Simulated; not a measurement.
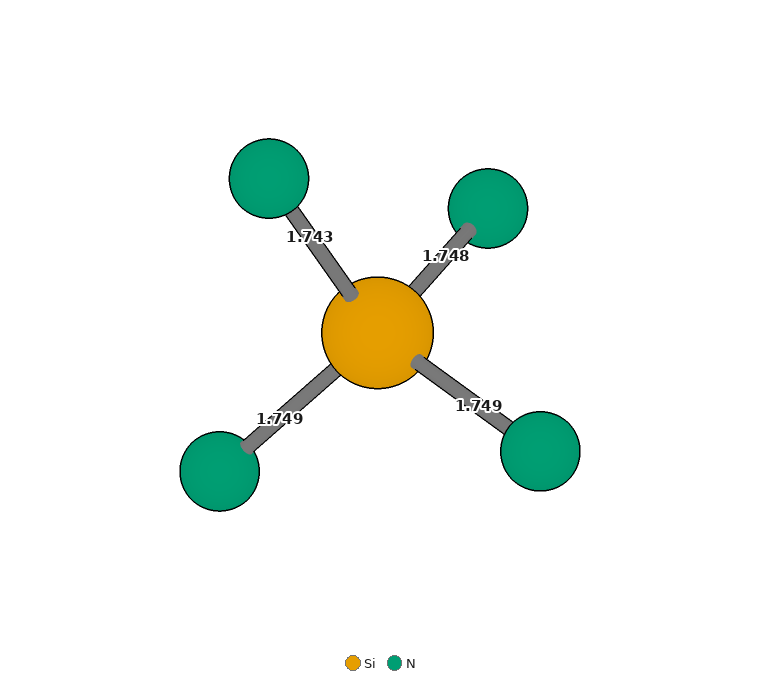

The surroundings of site Si1 (at 0.769, 0.175, 0.750) in Si$_{3}$N$_{4}$ (P6_3/m, No. 176), with bond lengths in Å.

Origin of the cell: coordinates from a relaxation with DFT, PAW plane waves, pbe.

```
Si N
1.0
     7.66324    0.00000    0.00000
    -3.83162    6.63656    0.00000
     0.00000    0.00000    2.92665
Si N
6 8
Direct
  0.76887 0.17497 0.75000
  0.59390 0.76887 0.25000
  0.82503 0.59390 0.75000
  0.23113 0.82503 0.25000
  0.40610 0.23113 0.75000
  0.17497 0.40610 0.25000
  0.03083 0.32999 0.75000
  0.70084 0.03083 0.25000
  0.67001 0.70084 0.75000
  0.96917 0.67001 0.25000
  0.29916 0.96917 0.75000
  0.32999 0.29916 0.25000
  0.66667 0.33333 0.75000
  0.33333 0.66667 0.25000
```

Bond valence s = exp((R0 − d)/b), R0 fitted to published crystal structures with b = 0.37 Å; R0 in Å: Si4+–N 1.740.

**Calculate the bond-valence sum of Si1 from the bonds drawn.**

1 × 0.992 + 1 × 0.979 + 2 × 0.976 = 3.92 v.u., against a formal valence of 4: a close match.

**And over the whole structure?**

```
site              x, y, z  formal valence  bond-valence sum  difference
 Si1  0.769, 0.175, 0.750              +4              4.04        0.04
  N1  0.031, 0.330, 0.750              −3              3.02        0.02
  N2  0.667, 0.333, 0.750              −3              3.07        0.07
```

These sums include all anions within 5 Å. The global instability index (root mean square of the differences over all atoms) is 0.04 v.u.: little strain. Cells relaxed with PBE tend to have slightly long bonds, which would lower such sums; a cell held at other lengths needn't follow.

The run behind this (14 atoms in its input) took 2.7 min of wall time on 2 threads of Arm Neoverse N1, with a peak memory of 0.52 GiB. The command was `dft run input.yaml --threads 2 --pin off --max-ram 2560MiB --backend cpu --events-out ev --progress --plain --runs-dir out`. The host was shared with other jobs. The program was a development build.
